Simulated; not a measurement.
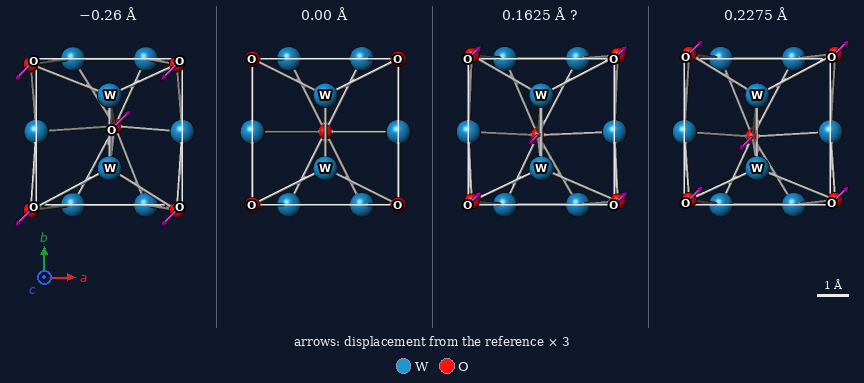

Energy scan for a crystal of W3O (Pm-3n), in which a normal mode at the zone centre (one arbitrary combination within a set of 3 degenerate modes) is frozen in with the cell fixed, the amplitude being the largest displacement of an atom. The picture is a ball-and-stick view of the cell of the calculation, seen along the c axis. Purple arrows: displacements from the reference.

Method: DFT PBEsol, scalar-relativistic, plane waves, PAW. (plane-wave cutoff 420 eV; k-point mesh 8 × 8 × 8; occupations gaussian; smearing width 0.15 eV; no spin polarisation). Energies (free energies at the smearing named) are counted from the relaxed crystal.

```tsv
largest displacement (Å)	energy change (meV/cell)
−0.2600	−345
−0.1300	−88
0.0000	0
0.0325	−6
0.0650	−22
0.0975	−50
0.1625	?
0.1950	−197
0.2275	−266
```

Fill in the missing row.

Answer. A straight line between the two neighbours gives −148 meV/cell. A cubic through the four nearest rows (0.0650, 0.0975, 0.1950, 0.2275) gives, with Lagrange weights, (−0.2000)(−22) + (0.5000)(−50) + (1.0000)(−197) + (−0.3000)(−266) = −138 meV/cell. The calculation gives −138 meV/cell, so the cubic is right to the digits shown and the straight line 10 meV/cell too low, as the curve bends downwards here.

The whole profile:

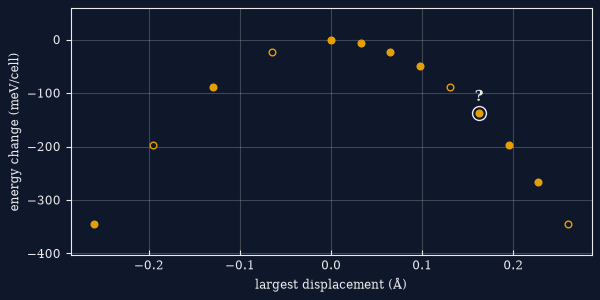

Wall times, where recorded: PBEsol single point (9 runs, 8 atoms), 25 to 34 s each; PBEsol phonon run, 95 s. They ran on 2 threads of Intel Xeon at 2.5 GHz (Skylake/Cascade Lake) or Intel Xeon at 2.7 GHz. Launch command: `dft run input.yaml --threads 2 --pin off --max-ram 5120MiB --backend cpu --events-out ev --progress --plain --runs-dir out`. Each time covers all that its run computed. The hosts were shared with other jobs. The program was a development build.
